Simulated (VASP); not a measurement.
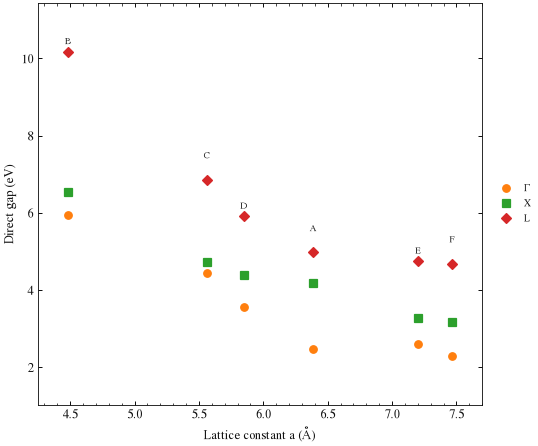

Direct gap at each named k point, for six antifluorite-type crystals against the lattice constant, each in the cell that this method relaxed. All by VASP with LDA, without spin-orbit coupling, no moments; potentials: VASP PAW LDA potentials, release 64 (Li_sv, O); VASP PAW LDA potentials, release 64 (Li_sv, S); VASP PAW LDA potentials, release 64 (Se, Li_sv); VASP PAW LDA potentials, release 64 (Na_pv, S); VASP PAW LDA potentials, release 64 (K_sv, S); VASP PAW LDA potentials, release 64 (K_sv, Se).

### Which letter is which compound? They are K$_{2}$Se, Li$_{2}$S, Li$_{2}$Se, Li$_{2}$O, K$_{2}$S and Na$_{2}$S.

A is Na$_{2}$S; B is Li$_{2}$O; C is Li$_{2}$S; D is Li$_{2}$Se; E is K$_{2}$S; F is K$_{2}$Se.

### Does the value at Γ follow the lattice constant?

Closely: it falls by about 1.2 eV per Å (correlation −0.94). More than one element changes from compound to compound, so size isn't the only cause. The lowest value is 2.30 eV (K$_{2}$Se) and the highest 5.93 eV (Li$_{2}$O).

| compound | a (Å) | k mesh | Γ (eV) | X (eV) | L (eV) | smallest gap found (eV) |
| --- | --- | --- | --- | --- | --- | --- |
| Li$_{2}$O | 4.485 | 10×10×10 | 5.93 | 6.54 | 10.18 | 4.95 |
| Li$_{2}$S | 5.561 | 8×8×8 | 4.45 | 4.73 | 6.86 | 3.11 |
| Li$_{2}$Se | 5.847 | 8×8×8 | 3.56 | 4.38 | 5.92 | 2.74 |
| Na$_{2}$S | 6.387 | 8×8×8 | 2.49 | 4.17 | 4.98 | 2.49 |
| K$_{2}$S | 7.202 | 6×6×6 | 2.61 | 3.29 | 4.75 | 2.31 |
| K$_{2}$Se | 7.464 | 6×6×6 | 2.30 | 3.18 | 4.69 | 2.07 |

LDA, GGA and most meta-GGA functionals understate gaps. Li$_{2}$S, K$_{2}$S and K$_{2}$Se: the cell was derived from a database entry in an earlier step, so it needn't be the measured one. Li$_{2}$Se and K$_{2}$Se: spin-orbit coupling is left out, which matters for Se. Na$_{2}$S: the cell comes from a database of computed structures, and whether it is the stable form of this composition wasn't checked. The cell was derived from a database entry in an earlier step, so it needn't be the measured one. In Li$_{2}$O, Li$_{2}$S, Li$_{2}$Se, K$_{2}$S and K$_{2}$Se the smallest gap is indirect or lies off these points.

Timing: 6 timed runs behind this (LDA cell relaxation; inputs of 3 atoms) took 31 s to 2.4 min of wall time each (median 52 s), on 1 to 2 MPI ranks of various AMD EPYC and Intel Xeon processors. Launch command of the longest: `mpirun -np 1 vasp_std > vasp.out`. The hosts were shared with other jobs, which can slow a run.
